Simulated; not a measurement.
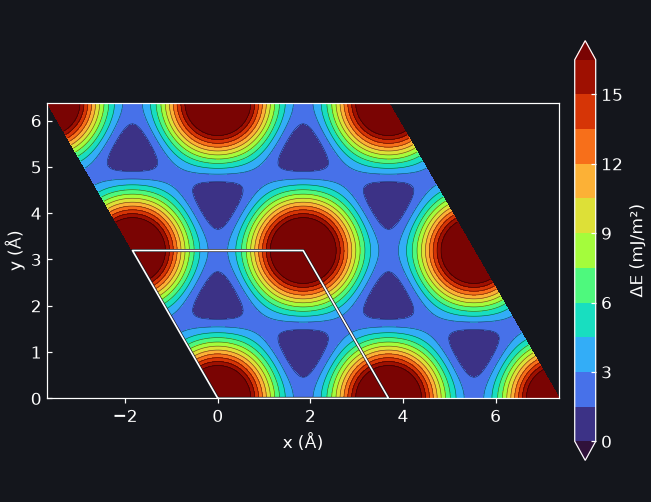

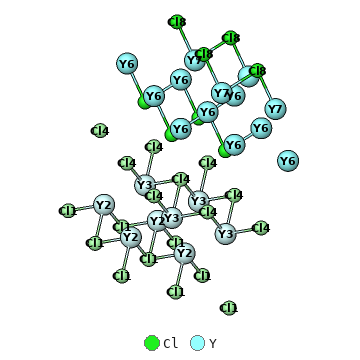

Energy landscape of a bilayer of two YCl sheets, the upper one turned by 180 degrees about the normal (8 atoms in the cell). The upper layer of a bilayer is slid over the lower one; relaxed at each slide: nothing; the origin of the map has Cl5 above Cl4; the distance between the facing planes is held at 3.56 Å. Places are given modulo a cell vector. The map is drawn in real space over the plane of the slide. Grid: 6 × 6 points; 7 points were computed and 29 follow by symmetry. All energies are given in mJ/m² relative to the lowest grid point. At a held distance the lowest stacking need not be the one that binds best once the distance relaxes. Method: DFT PBE+D3(BJ), scalar-relativistic, plane waves, PAW. Settings: cutoff 420 eV, k-mesh 9×9×1, gaussian smearing 0.1 eV, no spin polarisation.

The picture shows filled contours, the outline of one cell of the 2 × 2 shown, one colour for all values above the top of the scale. Between grid points the surface is interpolated. The second picture is the structure at the lowest point; the lower layer is drawn fainter.

**Where are the wells?**

The lowest grid point is at (2/6, 4/6) of the cell vectors; the map holds 2 wells of about this depth. The highest grid point, (0/6, 0/6) of the cell vectors, lies 23.5 mJ/m² above the lowest. On the interpolated surface the easiest way out of the lowest well to a well of about the same depth near (4/6, 2/6) of the cell vectors passes a barrier of about 2.3 mJ/m². Facing atoms of the upper layer at the lowest point: Cl above Y of a deeper plane, the Y behind them above Cl; at the highest: Cl above Cl, the Y behind them above Y.

Grid values (mJ/m²):

```tsv
second ↓, first →	0/6	1/6	2/6	3/6	4/6	5/6
5/6	18.1	10.1	2.4	2.4	10.1	18.1
4/6	7.5	2.4	0.0	2.4	7.5	10.1
3/6	2.3	2.4	2.4	2.3	2.4	2.4
2/6	7.5	10.1	7.5	2.4	0.0	2.4
1/6	18.1	18.1	10.1	2.4	2.4	10.1
0/6	23.5	18.1	7.5	2.3	7.5	18.1
```

Each point was launched as `dft run input.yaml --threads 1 --pin off --max-ram 3072MiB --backend cpu --events-out ev --progress --plain --runs-dir out`. Time for the 7 points that were run: 5 min on 1 thread of Intel(R) Xeon(R) Platinum 8259CL CPU @ 2.50GHz (Skylake/Cascade Lake) (shared host).
